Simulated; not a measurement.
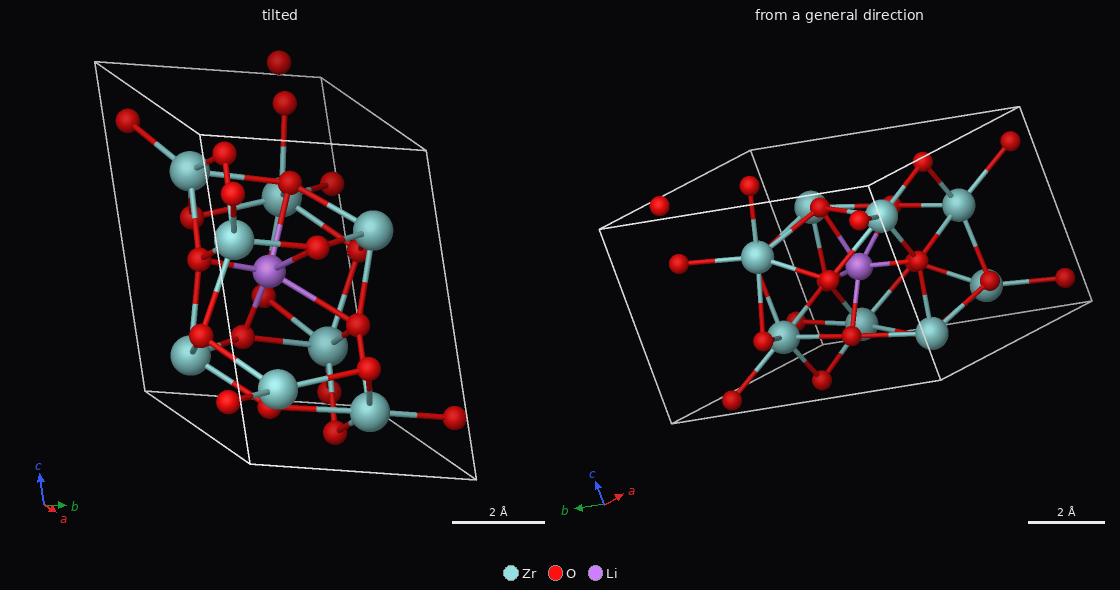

Drawn in the ball-and-stick manner and seen slightly off an axis and from a general direction. The supercell is drawn as a box. The host is ZrO$_{2}$, in a cell of 24 sites, and the cell carries a charge of +1.

**What imperfection does the supercell contain?**

An interstitial lithium atom. It is bonded to five O at about 1.8 to 2.3 Å. Not all metal-metal contacts are counted.

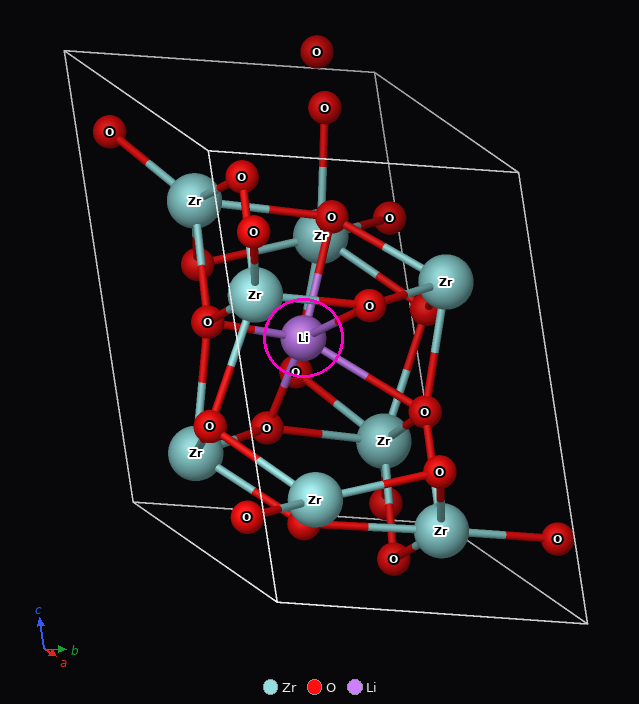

The same cell with a ring at the defect's site.

The atoms were relaxed in the host's cell with DFT PBE, scalar-relativistic, plane waves, PAW.

Time and hardware: a run of the PBE relaxation behind this (25 atoms in its input) needed 25 s on 8 threads of Arm Neoverse V2, with a peak memory of 0.97 GiB. The machine was shared, so the time is rough. The program was a development build.
